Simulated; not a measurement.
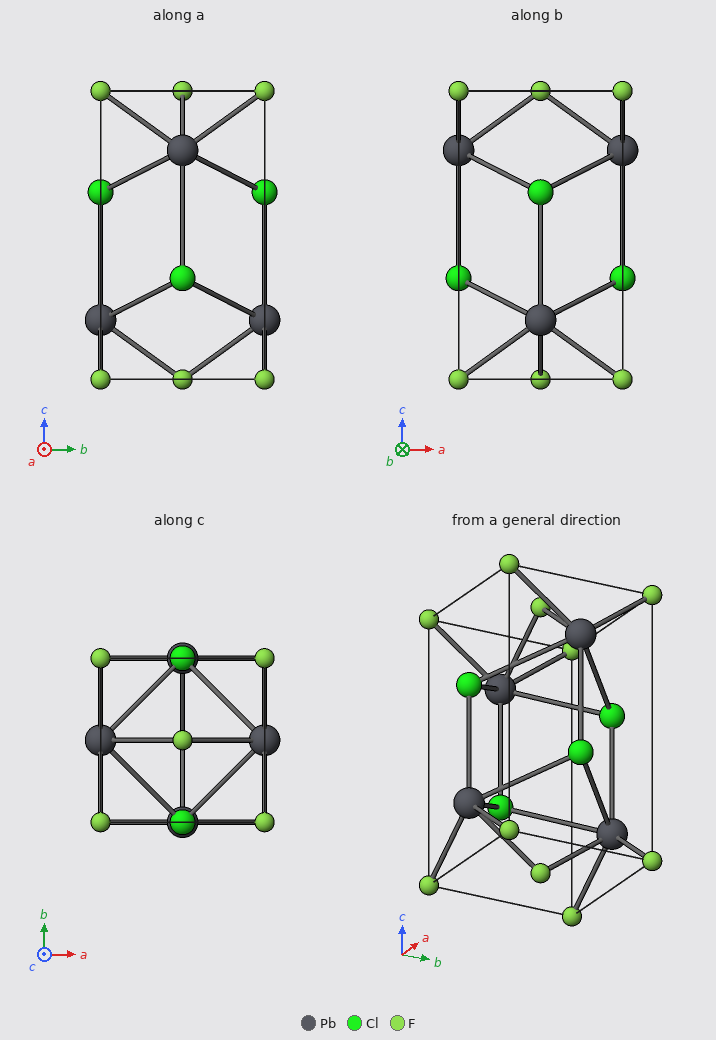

We look at a ball-and-stick model of the crystal along the a axis, along the b axis, along the c axis and from a general direction. Atoms at the boundary of the conventional unit cell (the box) are drawn once for each face, edge or corner they touch.

What is the chemical formula?

PbClF. The cell holds 2 Pb, 2 Cl, 2 F, counting shared atoms by their share.

Give the crystal system and centring.

Primitive tetragonal.

Identify the space group.

P4/nmm (No. 129), with Pb on 2c, Cl on 2c and F on 2a.

Give the prototype.

PbFCl type.

The initial geometry was a structure listed in the Materials Project. Earlier steps of the study may have refined or changed the cell and positions. It was the input of a calculation with the program.

Run time: the run behind this (6 atoms in its input) took 15 s (wall time) on one NVIDIA H100 GPU, with 2 threads of AMD EPYC 7R13 (Zen 3). The host was shared with other jobs. The program was a development build.
